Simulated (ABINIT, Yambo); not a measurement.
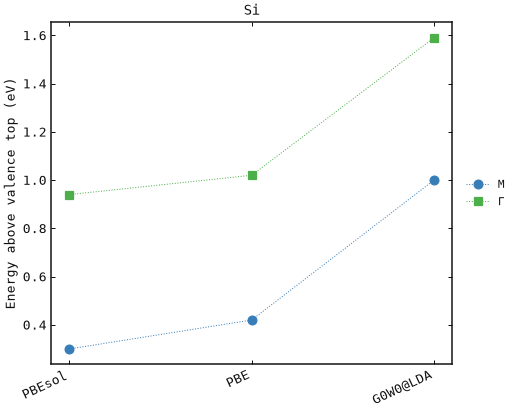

Lowest conduction level at each named k point, counted from the valence-band top at Γ, by several methods on one cell of hexagonal-diamond (lonsdaleite-type) Si, space group P6_3/mmc (No. 194), 4 atoms in the cell; a = 3.831 Å, c = 6.333 Å (hexagonal axes). All runs are without spin-orbit coupling and carry no moments.

How do the methods rank at M?

From low to high: PBEsol 0.30, PBE 0.42, G0W0@LDA 1.00 eV.

Do the methods agree on which of these conduction levels is lowest?

Yes: all put it at M.

| method | program | M (eV) | Γ (eV) |
| --- | --- | --- | --- |
| PBEsol | ABINIT | 0.30 | 0.94 |
| PBE | ABINIT | 0.42 | 1.02 |
| G0W0@LDA | Yambo | 1.00 | 1.59 |

Settings. PBEsol: PseudoDojo NC SR PBEsol v0.4.1 standard, 6×6×3 k mesh, 381 eV cutoff, Fermi-Dirac smearing of 0.05 eV (ABINIT 10.8.3 (patched build)). PBE: PseudoDojo NC SR PBE v0.4.1 standard, 6×6×3 k mesh, 381 eV cutoff, Fermi-Dirac smearing of 0.05 eV (ABINIT 10.8.3 (patched build)). G0W0@LDA: LDA, PseudoDojo 0.4.1 SR LDA standard, 6×6×4 k mesh, 435 eV cutoff, fixed occupations (Yambo), G0W0 with frequency dependence of W plasmon pole, bands in the response 108, bands in the self-energy 108, cutoff of the response matrix 8 Ry and cutoff of exchange and Vxc 32 Ry.

These are three of the 11 methods that were run on this cell. The runs come from different programs and meshes, which adds differences of its own. This isn't the form of Si at room conditions, which is diamond. LDA, GGA and most meta-GGA functionals understate gaps. G0W0@LDA: the k mesh is thin for GW. The GW values are at finite bands, cutoffs and mesh, short of the basis limit.

Wall-clock times with 4 atoms in the input: PBEsol single point in ABINIT, 6.6 s on one thread of Arm Neoverse V1; PBE single point in ABINIT, 17 s on one thread of Intel Xeon at 2.5 GHz (Skylake/Cascade Lake). The times give a sense of scale, and aren't a controlled comparison. The hosts were shared with other jobs.
